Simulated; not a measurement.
# Geometry relaxation of W₈Si₁₆B (part 1 of 3)

W₈Si₁₆B (defect cell, 25 atoms in the cell), computed with DFT PBE, scalar-relativistic, plane waves, PAW, no spin polarisation.

The structure derives from an entry of the Crystallography Open Database. It belongs to a series of runs on one base structure; here: B interstitial, charge +0, atoms relaxed. Figures and captions count atoms from 1; the log counts them from 0 in places.

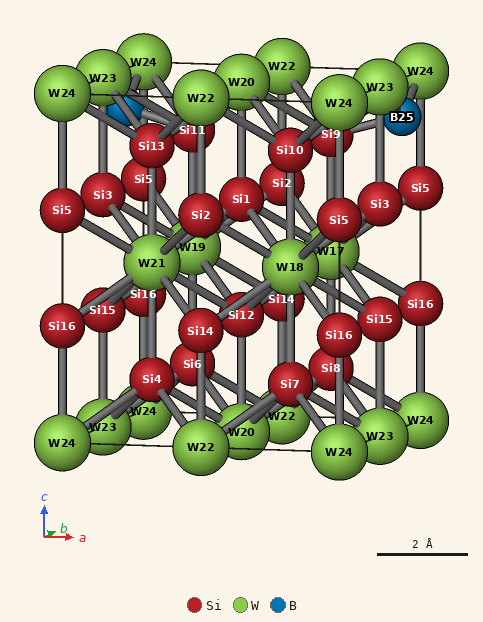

*The structure as given in the input (ball-and-stick view of the cell of the calculation, seen slightly off an axis; atoms are numbered from 1 in the order of the input). An atom can appear more than once, as a periodic image.*

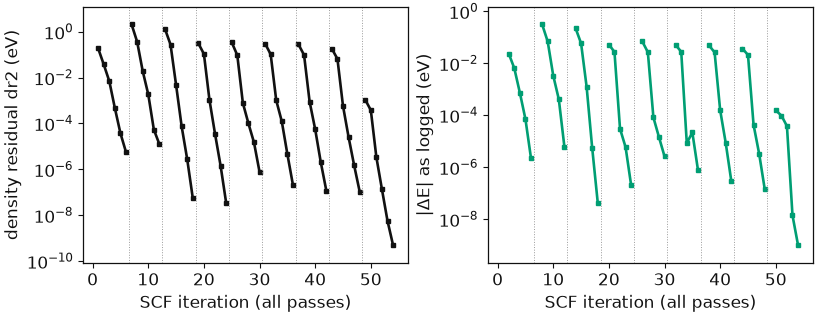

*Convergence of the self-consistent field: density residual dr2 and size of the energy change against the SCF iteration. The dotted lines part the SCF passes of the relaxation: geometry steps, rejected trials and re-solves on a re-selected basis.*

The 9 passes take 6 iterations each, 54 in all.

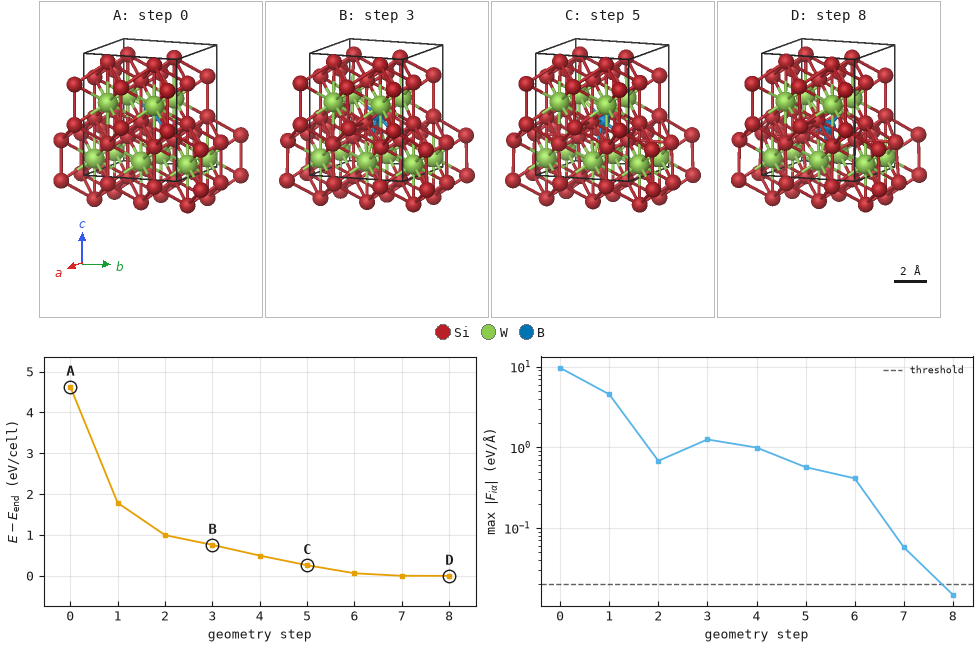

*Frames of the relaxation (ball-and-stick view of the cell of the calculation (origin shifted), with bonded neighbours outside it, seen slightly off an axis) above the curves, on which the letters mark them (the first geometry is step 0 here and step 1 in the log).*

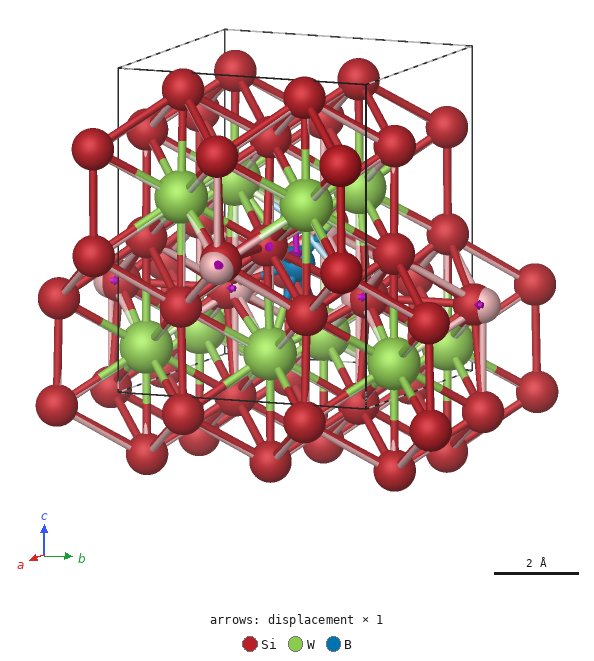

*Start (faint) and end (solid) with the displacements as pink arrows, at true length (ball-and-stick view of the cell of the calculation (origin shifted), with bonded neighbours outside it, seen slightly off an axis).*

The atom that moves furthest is B25 (1.08 Å). Largest moves by element: B 1.08 Å, Si 0.25 Å, W 0.07 Å. The lattice vectors keep their values. Among the contacts that change: W17–B25 3.511 → 2.541 Å, W19–B25 3.467 → 2.541 Å, W23–B25 1.799 → 2.540 Å, W24–B25 1.843 → 2.540 Å. New near contacts form: W17–B25 (3.51 → 2.54 Å), W19–B25 (3.47 → 2.54 Å). Among the angles that change: Si3–B25–Si5 84.0° → 138.0°, W23–B25–W24 124.9° → 80.0°, Si11–B25–W23 99.8° → 74.1°. After 8 geometry steps the energy has fallen by 4.629 eV per cell of the calculation. The largest force component goes from 9.7 to 0.015 eV/Å. (Atoms are counted from 1 in the order of the input.)

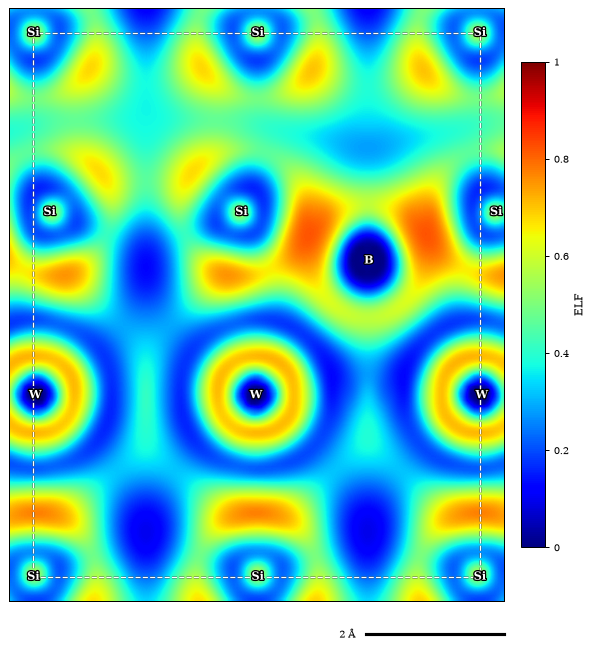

*ELF on the (010) plane of the calculation cell.*

Atoms in the plane: Si, W and B. Si–B (1.97 Å): the ELF peaks at about 0.80 between the atoms, as expected for localised, shared-pair bonding. B–W (2.54 Å): the ELF is about 0.25 at the midpoint. Si–Si (2.60 Å): the ELF is about 0.45 at the midpoint. Si–W (2.62 Å): the ELF is about 0.45 at the midpoint. The strong features right at W lie inside the PAW spheres (semicore, d or f shells) and say nothing about bonding. The plotted fields are those of the smooth pseudo-waves, so they aren't physical inside the PAW spheres.

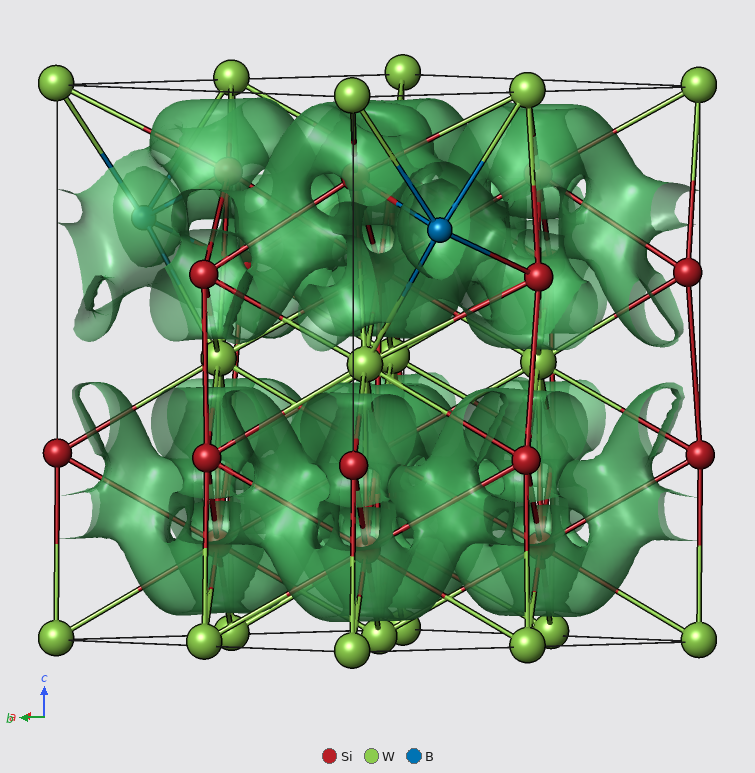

*Isosurface of the electron localisation function at 0.55 (green), seen at an oblique angle. Core shells and regions of very low density are left out. Sticks mark near contacts. The outline is the calculation cell.*

The ELF exceeds this value in sheets that run through the cell in two directions, counted in one cell of 25 atoms. Si–W (2.49 Å): the ELF is about 0.45 at the midpoint.

These pictures come from the run below.

**The input**
```yaml
crystal:
  lattice:
    - [0.0, -6.4579906303, 0.0]
    - [-6.4579906303, 0.0, 0.0]
    - [0.0, 0.0, -7.866827823]
  atoms:
    - { symbol: Si, position: [0.5, 0.5, 0.6654255944] }
    - { symbol: Si, position: [0.5, 0.0, 0.6654255944] }
    - { symbol: Si, position: [0.0, 0.5, 0.6654255944] }
    - { symbol: Si, position: [0.25, 0.25, 0.1654255944] }
    - { symbol: Si, position: [0.0, 0.0, 0.6654255944] }
    - { symbol: Si, position: [0.25, 0.75, 0.1654255944] }
    - { symbol: Si, position: [0.75, 0.25, 0.1654255944] }
    - { symbol: Si, position: [0.75, 0.75, 0.1654255944] }
    - { symbol: Si, position: [0.75, 0.75, 0.8345744056] }
    - { symbol: Si, position: [0.75, 0.25, 0.8345744056] }
    - { symbol: Si, position: [0.25, 0.75, 0.8345744056] }
    - { symbol: Si, position: [0.5, 0.5, 0.3345744056] }
    - { symbol: Si, position: [0.25, 0.25, 0.8345744056] }
    - { symbol: Si, position: [0.5, 0.0, 0.3345744056] }
    - { symbol: Si, position: [0.0, 0.5, 0.3345744056] }
    - { symbol: Si, position: [1.0, 1.0, 0.3345744056] }
    - { symbol: W, position: [0.75, 0.75, 0.5] }
    - { symbol: W, position: [0.75, 0.25, 0.5] }
    - { symbol: W, position: [0.25, 0.75, 0.5] }
    - { symbol: W, position: [0.5, 0.5, 0.0] }
    - { symbol: W, position: [0.25, 0.25, 0.5] }
    - { symbol: W, position: [0.5, 0.0, 0.0] }
    - { symbol: W, position: [0.0, 0.5, 0.0] }
    - { symbol: W, position: [0.0, 1.0, 1.0] }
    - { symbol: B, position: [0.007341479, 0.7462165059, 0.89307279] }
basis:
  ecutwfc: 420
  xc_grid: 2
kpoints:
  mp_grid: { grid: [4, 4, 3], shift: [0.5, 0.5, 0.0] }
hamiltonian:
  xc: pbe
scf:
  occupations: { method: gaussian, width: 0.1 }
output:
  forces: true
  stress: false
  eigenvalues: true
  write_density: true
  write_potential: true
  elf: true
  volumetric_format: npy
relax:
  adjacent_minimum: "off"
  f_tol: 0.02
  max_steps: 60
```

Launched with:
```bash
dft run input.yaml --threads 4 --pin off --max-ram 10240MiB --backend cpu --events-out ev --progress --plain --runs-dir out
```

**The program's output**
```
Engine: dft, x86_64-unknown-linux-gnu
Pseudopotentials: kind: paw
Pseudopotential: Si, paw, valence charge 4, recommended cutoff 420 eV (normal), Si.paw
Pseudopotential: W, paw, valence charge 14, recommended cutoff 420 eV (normal), W.paw
Pseudopotential: B, paw, valence charge 3, recommended cutoff 420 eV (normal), B.paw
Functional definition: PBE
  parameter kappa = 0.804
  parameter beta = 0.06672455060314922
  exchange = pbe_x(kappa = kappa, mu = beta*pi^2/3)
  correlation = pbe_c(beta = beta)
Crystal: 25 atoms, lattice volume = 328.091 Å³
Basis set: ecut = 420 eV, 6383 PW (Γ), exchange–correlation on 90×90×108 points (8 copies of the dense FFT grid, shifted against one another)
Bands: 115, of which v1, the nominal top of the filled ones, is band 90 counted from 1 (89 counted from 0)
Symmetry: 1 space group operations
Space group: P1 (ITA 1), of the structure as read, at distance tolerance 6.9e-5 Å
k-points: 24 of 48 (time reversal used)
Non-local potential: Si, projectors of the file, l = 0: 2, l = 1: 2, l = 2: 2
Non-local potential: W, projectors of the file, l = 0: 3, l = 1: 2, l = 2: 2, l = 3: 1
Non-local potential: B, projectors of the file, l = 0: 2, l = 1: 2, l = 2: 1
PAW form: soft (Blöchl's): semilocal exchange-correlation on the pseudo side does not see the compensation charge
PAW one-centre angular grid: Si, 110 points (default); XC on 64 Gauss nodes
PAW one-centre angular grid: W, 590 points (default); XC on 64 Gauss nodes
PAW one-centre angular grid: B, 110 points (default); XC on 64 Gauss nodes
Initial density: superposition of atomic densities (neutral atoms: chi_scale 0, normalization atom), corrected by the library's trained network
Initial wavefunctions: pseudopotential atomic-orbital guess
Functional: x = pbe(κ = 0.804, μ = 0.2195149727645171), c = pbe(β = 0.06672455060314922)
SCF iter   1: F=—  HF=-93407.564236 eV  |F-HF|=—  |Δ(HF+E_count)|=         —  Δρ=6.73e-3  dr2=1.85e-1  ethr=1.77e-3  ⟨swp⟩=7.3  Hψ=12659  notcnv=0  defer=16
preconditioner: auto → Kerker (q_TF=auto, 2.466 Å⁻¹)  [metal: Δε(μ)=0.079 eV  Ē_g=7.710 eV  σ=0.100 eV  W_gap=0.42  n_scr=82 (ndim 8)  ℏωp=22.0 eV  f_vac=0.000  D(μ)=4.68/eV (n_scr^D=28)]
SCF iter   2: F=—  HF=-93407.540730 eV  |F-HF|=—  |Δ(HF+E_count)|=   2.35e-2  Δρ=3.53e-3  dr2=3.71e-2  ethr=1.03e-4  ⟨swp⟩=1.7  Hψ=3222  notcnv=0  defer=21
SCF iter   3: F=—  HF=-93407.534362 eV  |F-HF|=—  |Δ(HF+E_count)|=   6.37e-3  Δρ=8.32e-4  dr2=6.88e-3  ethr=2.07e-5  ⟨swp⟩=2.0  Hψ=3353  notcnv=0  defer=21
SCF iter   4: F=—  HF=-93407.533635 eV  |F-HF|=—  |Δ(HF+E_count)|=   7.28e-4  Δρ=2.16e-4  dr2=4.61e-4  ethr=3.84e-6  ⟨swp⟩=2.2  Hψ=2949  notcnv=0  defer=21
SCF iter   5: F=—  HF=-93407.533564 eV  |F-HF|=—  |Δ(HF+E_count)|=   7.06e-5  Δρ=5.78e-5  dr2=3.70e-5  ethr=2.58e-7  ⟨swp⟩=2.0  Hψ=3271  notcnv=0  defer=21
SCF iter   6: F=-93407.533557 eV  HF=-93407.533562 eV  |F-HF|=4.92e-6  |Δ(HF+E_count)|=   2.21e-6  Δρ=2.63e-5  dr2=5.58e-6  ethr=5.59e-9  ⟨swp⟩=18.0  Hψ=27569  notcnv=0
SCF 1 converged in 6 iterations: F = -93407.533557 eV  dr2 = 5.58e-6
  greatest PAW one-centre occupation: 1.000 electrons in one spin orbital (limit 2), on the W atom at site 16 (counted from 0), in its partial waves of l = 0
relax step   1: F+E_penalty+E_count = -93407.53355682 eV  Δ(F+E_penalty+E_count) = +0.000e0 eV  max|allowed force component| = 9.682e0 eV/Å  Δτ_max = 0.0000 Å  (6 SCF iters, dr2 threshold 1.00e-5 eV, accepted)
Initial density: handed on by an earlier stage of this run
Initial wavefunctions: those handed on with the density
iter 1 solved again at ethr=1.19e-3 eV; its pass at ethr=3.10e-3 eV (dr2=2.12e0 eV) is discarded
SCF iter   1: F=—  HF=-93410.761578 eV  |F-HF|=—  |Δ(HF+E_count)|=         —  Δρ=1.57e-2  dr2=2.09e0  ethr=1.19e-3  ⟨swp⟩=1.0  Hψ=9431  notcnv=0  defer=378
preconditioner: auto → Kerker (q_TF=auto, 2.466 Å⁻¹)  [metal: Δε(μ)=0.160 eV  Ē_g=7.673 eV  σ=0.100 eV  W_gap=0.50  n_scr=82 (ndim 8)  ℏωp=22.0 eV  f_vac=0.000  D(μ)=3.11/eV (n_scr^D=14)]
SCF iter   2: F=—  HF=-93410.448349 eV  |F-HF|=—  |Δ(HF+E_count)|=   3.13e-1  Δρ=6.97e-3  dr2=3.63e-1  ethr=1.17e-3  ⟨swp⟩=2.1  Hψ=3351  notcnv=0  defer=378
SCF iter   3: F=—  HF=-93410.379689 eV  |F-HF|=—  |Δ(HF+E_count)|=   6.87e-2  Δρ=1.66e-3  dr2=1.92e-2  ethr=2.03e-4  ⟨swp⟩=2.0  Hψ=3607  notcnv=0  defer=391
SCF iter   4: F=—  HF=-93410.376383 eV  |F-HF|=—  |Δ(HF+E_count)|=   3.31e-3  Δρ=5.59e-4  dr2=1.84e-3  ethr=1.07e-5  ⟨swp⟩=2.4  Hψ=3916  notcnv=0  defer=463
SCF iter   5: F=—  HF=-93410.375975 eV  |F-HF|=—  |Δ(HF+E_count)|=   4.08e-4  Δρ=1.12e-4  dr2=5.41e-5  ethr=1.03e-6  ⟨swp⟩=2.0  Hψ=3534  notcnv=0  defer=463
SCF iter   6: F=-93410.375959 eV  HF=-93410.375969 eV  |F-HF|=9.89e-6  |Δ(HF+E_count)|=   6.16e-6  Δρ=4.11e-5  dr2=1.23e-5  ethr=3.02e-8  ⟨swp⟩=18.5  Hψ=28490  notcnv=0
SCF 2 converged in 6 iterations: F = -93410.375959 eV  dr2 = 1.23e-5
  greatest PAW one-centre occupation: 0.999 electrons in one spin orbital (limit 2), on the W atom at site 19 (counted from 0), in its partial waves of l = 0
relax step   2: F+E_penalty+E_count = -93410.37595924 eV  Δ(F+E_penalty+E_count) = -2.842e0 eV  max|allowed force component| = 4.544e0 eV/Å  Δτ_max = 0.1451 Å  (6 SCF iters, dr2 threshold 1.00e-4 eV, accepted)
iter 1 solved again at ethr=7.64e-4 eV; its pass at ethr=3.10e-3 eV (dr2=1.37e0 eV) is discarded
SCF iter   1: F=—  HF=-93411.451043 eV  |F-HF|=—  |Δ(HF+E_count)|=         —  Δρ=1.32e-2  dr2=1.32e0  ethr=7.64e-4  ⟨swp⟩=1.2  Hψ=9065  notcnv=0  defer=414
preconditioner: auto → Kerker (q_TF=auto, 2.466 Å⁻¹)  [metal: Δε(μ)=0.066 eV  Ē_g=7.650 eV  σ=0.100 eV  W_gap=0.34  n_scr=82 (ndim 8)  ℏωp=22.0 eV  f_vac=0.000  D(μ)=2.65/eV (n_scr^D=6)]
SCF iter   2: F=—  HF=-93411.225326 eV  |F-HF|=—  |Δ(HF+E_count)|=   2.26e-1  Δρ=6.15e-3  dr2=2.75e-1  ethr=7.37e-4  ⟨swp⟩=2.0  Hψ=3314  notcnv=0  defer=414
preconditioner: auto → Resta (q_TF=auto, 2.466 Å⁻¹)  ε∞=9.3  [insulator: Δε(μ)=0.212 eV  Ē_g=7.650 eV  σ=0.100 eV  W_gap=0.69  n_scr=82 (ndim 8)  ℏωp=22.0 eV  f_vac=0.000  D(μ)=3.20/eV (n_scr^D=14)  ε∞_Penn≈9.3]
SCF iter   3: F=—  HF=-93411.166997 eV  |F-HF|=—  |Δ(HF+E_count)|=   5.83e-2  Δρ=1.17e-3  dr2=4.72e-3  ethr=1.53e-4  ⟨swp⟩=2.0  Hψ=3631  notcnv=0  defer=414
SCF iter   4: F=—  HF=-93411.165776 eV  |F-HF|=—  |Δ(HF+E_count)|=   1.22e-3  Δρ=1.54e-4  dr2=7.43e-5  ethr=2.64e-6  ⟨swp⟩=2.0  Hψ=4182  notcnv=0  defer=450
iter 5 did not close the SCF: its close was put off for the readings that it lacked (scf_convergence_deferred on its scf_iter line)
SCF iter   5: F=-93411.165770 eV  HF=-93411.165771 eV  |F-HF|=7.43e-7  |Δ(HF+E_count)|=   5.44e-6  Δρ=3.28e-5  dr2=2.72e-6  ethr=4.15e-8  ⟨swp⟩=2.0  Hψ=4248  notcnv=0  defer=450
SCF iter   6: F=-93411.165771 eV  HF=-93411.165771 eV  |F-HF|=2.90e-8  |Δ(HF+E_count)|=   4.23e-8  Δρ=3.76e-6  dr2=5.55e-8  ethr=1.52e-9  ⟨swp⟩=15.7  Hψ=22638  notcnv=0
SCF 3 converged in 6 iterations: F = -93411.165771 eV  dr2 = 5.55e-8
relax step   3: F+E_penalty+E_count = -93411.16577091 eV  Δ(F+E_penalty+E_count) = -7.898e-1 eV  max|allowed force component| = 6.802e-1 eV/Å  Δτ_max = 0.1518 Å  (6 SCF iters, dr2 threshold 1.00e-4 eV, accepted)
iter 1 solved again at ethr=1.74e-4 eV; its pass at ethr=3.10e-3 eV (dr2=3.12e-1 eV) is discarded
SCF iter   1: F=—  HF=-93411.484510 eV  |F-HF|=—  |Δ(HF+E_count)|=         —  Δρ=8.28e-3  dr2=3.10e-1  ethr=1.74e-4  ⟨swp⟩=1.0  Hψ=8912  notcnv=0  defer=407
preconditioner: auto → Kerker (q_TF=auto, 2.466 Å⁻¹)  [metal: Δε(μ)=0.038 eV  Ē_g=7.668 eV  σ=0.100 eV  W_gap=0.20  n_scr=82 (ndim 8)  ℏωp=22.0 eV  f_vac=0.000  D(μ)=5.51/eV (n_scr^D=28)]
SCF iter   2: F=—  HF=-93411.432576 eV  |F-HF|=—  |Δ(HF+E_count)|=   5.19e-2  Δρ=4.75e-3  dr2=1.07e-1  ethr=1.73e-4  ⟨swp⟩=1.4  Hψ=2326  notcnv=0  defer=407
SCF iter   3: F=—  HF=-93411.405291 eV  |F-HF|=—  |Δ(HF+E_count)|=   2.73e-2  Δρ=4.48e-4  dr2=1.05e-3  ethr=6.00e-5  ⟨swp⟩=2.0  Hψ=4014  notcnv=0  defer=407
SCF iter   4: F=—  HF=-93411.405261 eV  |F-HF|=—  |Δ(HF+E_count)|=   3.00e-5  Δρ=7.45e-5  dr2=3.49e-5  ethr=5.87e-7  ⟨swp⟩=2.0  Hψ=4056  notcnv=0  defer=424
iter 5 did not close the SCF: its close was put off for the readings that it lacked (scf_convergence_deferred on its scf_iter line)
SCF iter   5: F=-93411.405254 eV  HF=-93411.405255 eV  |F-HF|=1.03e-6  |Δ(HF+E_count)|=   5.88e-6  Δρ=1.40e-5  dr2=1.42e-6  ethr=1.95e-8  ⟨swp⟩=2.0  Hψ=3652  notcnv=0  defer=424
SCF iter   6: F=-93411.405255 eV  HF=-93411.405255 eV  |F-HF|=2.12e-8  |Δ(HF+E_count)|=   2.01e-7  Δρ=2.53e-6  dr2=3.41e-8  ethr=7.96e-10  ⟨swp⟩=15.6  Hψ=22339  notcnv=0
SCF 4 converged in 6 iterations: F = -93411.405255 eV  dr2 = 3.41e-8
relax step   4: F+E_penalty+E_count = -93411.40525477 eV  Δ(F+E_penalty+E_count) = -2.395e-1 eV  max|allowed force component| = 1.253e0 eV/Å  Δτ_max = 0.1778 Å  (6 SCF iters, dr2 threshold 2.89e-5 eV, accepted)
```

Cost: a run of the PBE relaxation behind this (25 atoms in its input) took 2.7 min (wall time) on 4 threads of Intel Xeon Platinum 8488C (Sapphire Rapids), with a peak memory of 1.5 GiB. The host was shared, so the time is rough. The program was a development build.
